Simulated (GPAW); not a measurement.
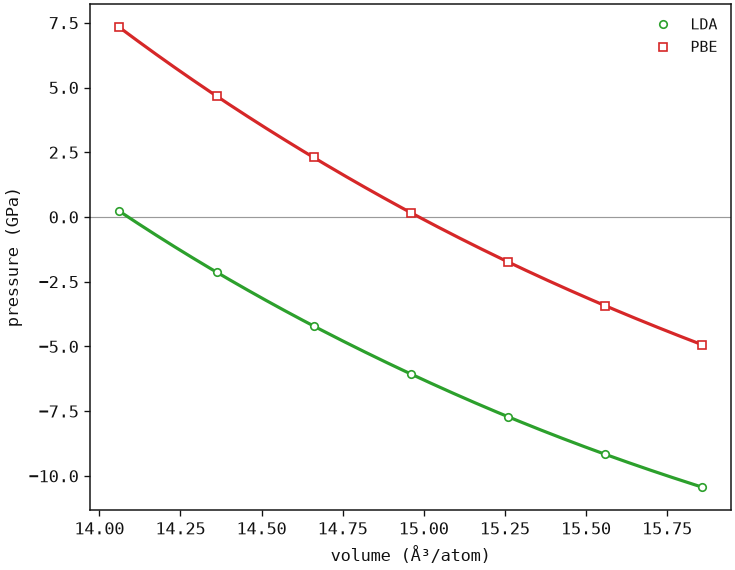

The figure shows the pressure against volume, with one curve for each functional, for Al₂Cu (space group I4/mcm).

How it was computed, with GPAW 26.7.0: PAW DFT in plane waves, on a grid or in atomic orbitals, no spin polarisation; energies at scaled volumes of the given cell, shape and fractions fixed, counted from the fit's minimum, third-order Birch-Murnaghan fit. All runs: no spin polarisation.

```csv
setting,value
k mesh,6×6×6
occupations,Fermi–Dirac
smearing width,0.05 eV
potentials,GPAW PAW data sets (gpaw data 1.2.1)
wave cutoff,600 eV
```

**Order the curves by fitted equilibrium volume, smallest first.**

LDA 14.098, PBE 14.995 Å³/atom.

**Order the curves by fitted bulk modulus, smallest first.**

PBE 99.2, LDA 116.2 GPa.

**For LDA: read off the course of the pressure.**

It falls from 0.22 GPa at volume 14.06 Å³/atom to −10.43 GPa at 15.86 Å³/atom, and changes sign near 14.09 Å³/atom.

Caveats: the fit and the printed pressures may not fully agree, or the minimum may lie near the end of the range (LDA); the atomic fractions, and in a volume scan the shape, are frozen while scaling, which makes layered, chain and framework solids too stiff.

Wall times with 6 atoms in the input: PBE equation of state, 13 min; LDA equation of state, 13 min. They ran on one thread of Arm Neoverse V1. The times give a sense of scale, and aren't a controlled comparison. The hosts were shared with other jobs.
